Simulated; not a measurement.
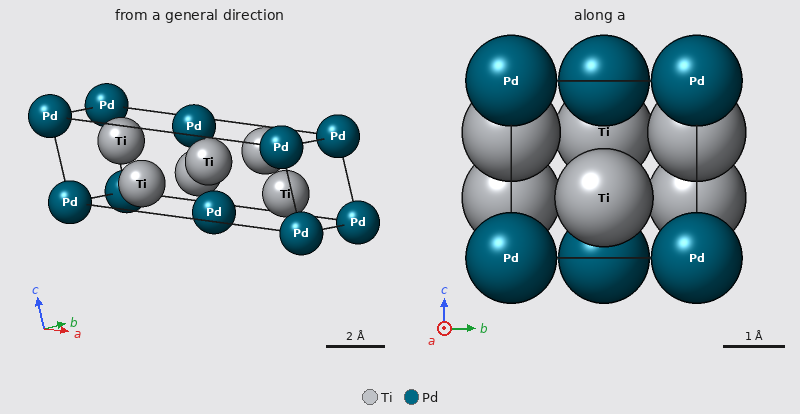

The image is a spheres-only drawing of a crystal, viewed from a general direction and along the a axis. The wireframe shows the conventional unit cell.

Size of the cell: a = 10.52 Å, b = 3.09 Å, c = 3.09 Å, α = 90.00°, β = 107.08°, γ = 90.00°.

Question: What ratio of elements does the structure have?

Answer: Ti2Pd. The cell holds 4 Ti, 2 Pd, counting shared atoms by their share.

Question: What are the crystal system and the lattice centring?

Answer: Base-centred monoclinic.

Question: What space-group symmetry does the structure have?

Answer: Cm (No. 8), with Ti on 2a, Ti on 2a and Pd on 2a.

It goes back to a structure as deposited in the Crystallography Open Database. The cell was then strained or its atoms displaced on purpose. An electronic-structure calculation with the program was run on it.

At this level of theory the cell isn't at rest (force components up to 0.9 eV/Å), so its distances can differ from those at equilibrium, the more so the softer the solid.

Run time: the PBE single point behind this (3 atoms in its input) took 56 s of wall time on one thread (processor not recorded). The program was a development build.
